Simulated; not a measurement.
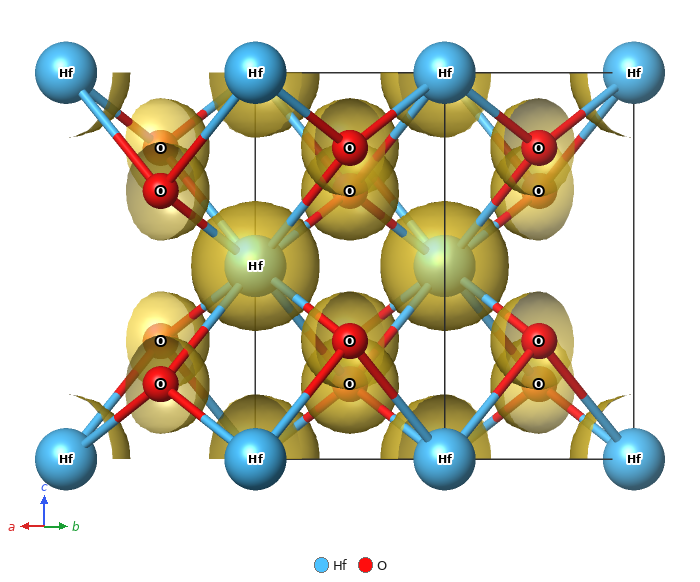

*HfO2. Isosurface of the valence pseudo-density at 1.5 e/Å³ (yellow), seen along [110]. Sticks mark near contacts.*

Space group P4₂/nmc; a cell that goes back to a database of computed crystals (as listed there, or changed since), not necessarily the ambient phase; started from the database structure prototype, which need not be the ambient phase; changed on purpose from its base cell (biaxial xy strain +0.7%); computed pressure about 3 GPa in this cell.

Theory: DFT, PBE, plane waves, PAW.

Core electrons are frozen (PAW), and the valence fields are smoothed inside the atomic spheres.

Q: Which contacts does the surface bridge?

A: At this value the density breaks into separate islands; it holds about 75 % of the electrons treated as valence (semicore included). It bridges none of the near contacts. It is pinched off along the shortest Hf–O (2.07 Å) contacts. On the grid the lowest density along these lines, outside the cores, is 0.76 e/Å³ (Hf–O, 2.07 Å).

Q: Does the calculation give a band gap?

A: It is gapped, with a Kohn–Sham gap of 4.6 eV on the k-point mesh, an upper bound to the gap of this method.

Cost: the PBE single point behind this (6 atoms in its input) needed 6.8 s on 4 threads of Intel Xeon at 2.5 GHz (Skylake/Cascade Lake), with a peak memory of 0.49 GiB. Command: `dft run input.yaml --threads 4 --pin off --max-ram 4608MiB --backend cpu --events-out ev --progress --plain --runs-dir out`. The host was shared with other jobs. The program was a development build.
